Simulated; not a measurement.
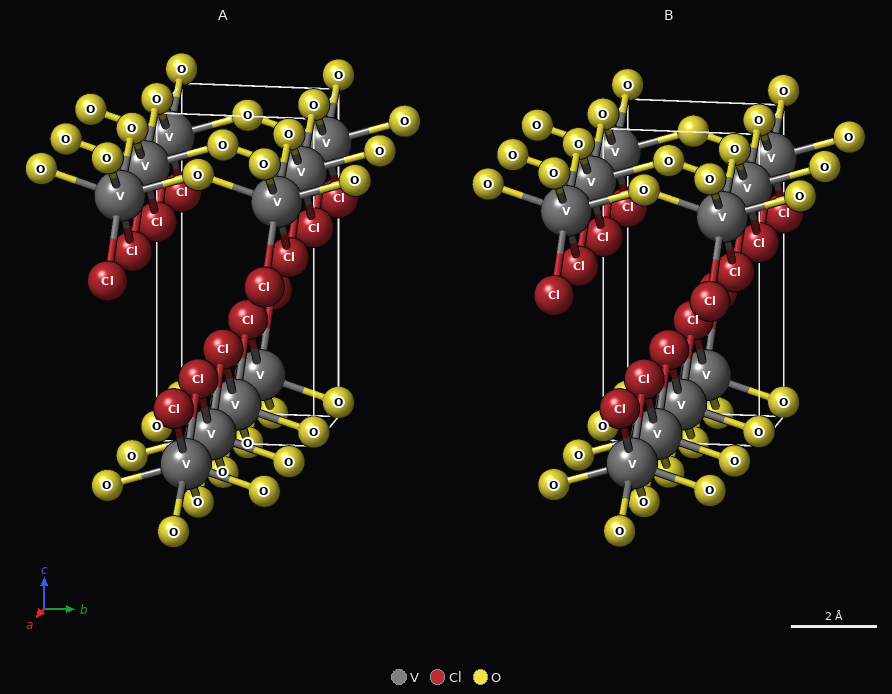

Two geometries of solid VClO (set up in Pmmn): one is the relaxed structure, the other was perturbed away from it. The picture is a ball-and-stick view of the cell of the calculation, repeated 3 × 1 × 1 with one cell outlined, seen slightly off an axis.

Level of theory: DFT PBE+U+D3(BJ), scalar-relativistic, plane waves, PAW. Settings: plane-wave cutoff 420 eV; k-point mesh 8 × 8 × 4; occupations gaussian; smearing width 0.02 eV; U V 3.25 eV; collinear spin.

Question: Which is the distorted one, and what does the distortion cost?

Answer: Structure B is the perturbed one. The volume is changed by −6.0 %. The cell's shape and the atoms are relaxed at that volume. The energy rises by 7.0 meV per atom. The pressure goes from 0.0 to 2.6 GPa. The absolute magnetisation per cell goes from 4.19 to 4.18 μB (net moment 4.00 and 4.00 μB). The volume changes by −6.0 %, with a 3.347 → 3.325 Å (−0.7 %), b 3.780 → 3.759 Å (−0.6 %), c 7.949 → 7.565 Å (−4.8 %). The largest moves relative to the cell, 0.11 Å, are those of Cl atoms. Largest moves by element: Cl 0.11 Å, V 0.04 Å, O 0.02 Å. Among the bonded contacts that change: Cl–V 2.390 → 2.372 Å, O–V 1.980 → 1.968 Å, O–V 2.107 → 2.099 Å. The space group stays Pmmn (No. 59).

Wall time of the runs with 6 atoms in the input: PBE+U+D3(BJ) fixed-volume relaxation, 1.8 min; PBE+U+D3(BJ) single point, 3 min. They ran on 2 threads of Arm Neoverse V2. The times give a sense of scale, and aren't a controlled comparison. The hosts were shared, and the program was a development build.
